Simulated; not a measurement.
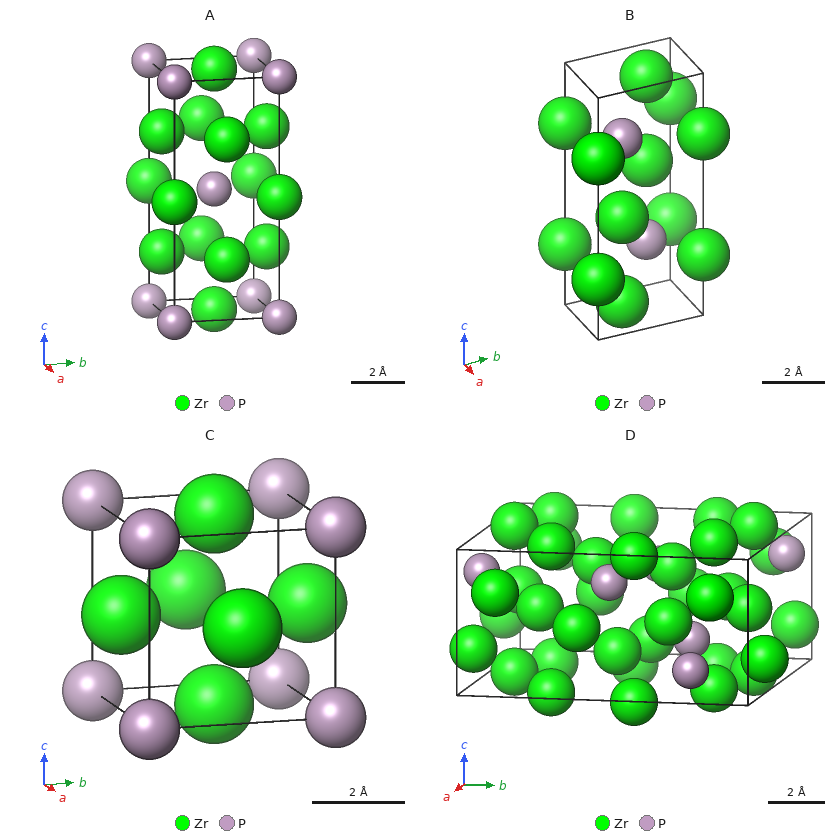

Four structures of Zr3P, each relaxed to rest (conventional cells in solid outline, small ones repeated, each panel with its own scale). Method: DFT PBE, scalar-relativistic, plane waves, PAW, without spin polarisation.

What are the structures shown?

Answer. A: 8 atoms a cell on a body-centred tetragonal lattice, I4/mmm; B: 8 atoms a cell on a primitive hexagonal lattice, P6_3/mmc; C: Cu₃Au (L1₂) type, Pm-3m; D: 32 atoms a cell on a primitive tetragonal lattice, P4_2/n.

Rank them by energy, lowest first.

Answer. D, then B (+426 meV/atom), C (+455 meV/atom) and A (+534 meV/atom), energies at zero smearing.

Collect the results in a table.

Answer.
| panel | structure | E − E(lowest) (meV/atom) | volume (Å³/atom) | gap (eV) |
| --- | --- | --- | --- | --- |
| D | P4_2/n | 0 | 19.7 | metal |
| B | P6_3/mmc | 426 | 19.7 | metal |
| C | Pm-3m | 455 | 19.3 | metal |
| A | I4/mmm | 534 | 19.7 | metal |

Some of these may be structure types tried for this composition rather than known phases, and the most stable form need not be among them. Gaps are taken on the k-mesh, the band path or extra points of each run.

Run times: 4 timed runs behind this (PBE cell relaxation; inputs of 4 to 32 atoms) needed 58 s to 7.4 min of wall time each, on 1 to 4 threads of AMD EPYC 7R43 (Zen 3) or Arm Neoverse V1. The hosts were shared with other jobs. The program was a development build.
